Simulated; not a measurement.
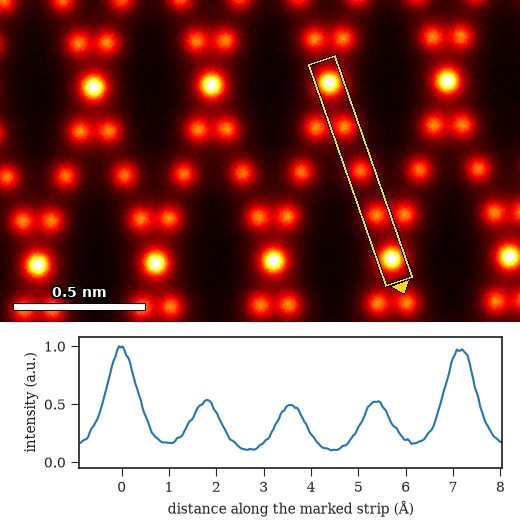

Integrated-DPC-like image of Cs (Pm-3n, No. 223) along [221]. Simulated as the projected potential of neutral atoms (B = 0.3 Å²) blurred by a 0.54 Å probe, the thin-sample limit of integrated differential phase contrast. Shot noise was added. Structure used: the end point of a relaxation with DFT PBEsol, scalar-relativistic, plane waves, PAW.

```cif
data_structure
_symmetry_space_group_name_H-M 'Pm-3n'
_symmetry_Int_Tables_number 223
_cell_length_a 9.5958
_cell_length_b 9.5958
_cell_length_c 9.5958
_cell_angle_alpha 90.000
_cell_angle_beta 90.000
_cell_angle_gamma 90.000
_cell_volume 883.58
loop_
_atom_site_label
_atom_site_type_symbol
_atom_site_symmetry_multiplicity
_atom_site_Wyckoff_symbol
_atom_site_fract_x
_atom_site_fract_y
_atom_site_fract_z
_atom_site_occupancy
Cs1 Cs 6 d 0.00000 0.25000 0.50000 1
Cs2 Cs 2 a 0.50000 0.50000 0.50000 1
```

The curve is the intensity along the marked strip, in the direction of its arrowhead, with zero distance at the first column. Brightness is counted from the darkest point of the image.

### List the columns that the line crosses, with their positions.

```tsv
position (Å)	atoms per repeat along the beam	height (% of the highest)
0.0	2 Cs	100
1.8	1 Cs	50
3.6	1 Cs	50
5.4	1 Cs	55
7.2	2 Cs	100
```

The PBEsol cell relaxation behind this (8 atoms in its input) took 1.9 min of wall time on one thread (processor not recorded). The program was a development build.
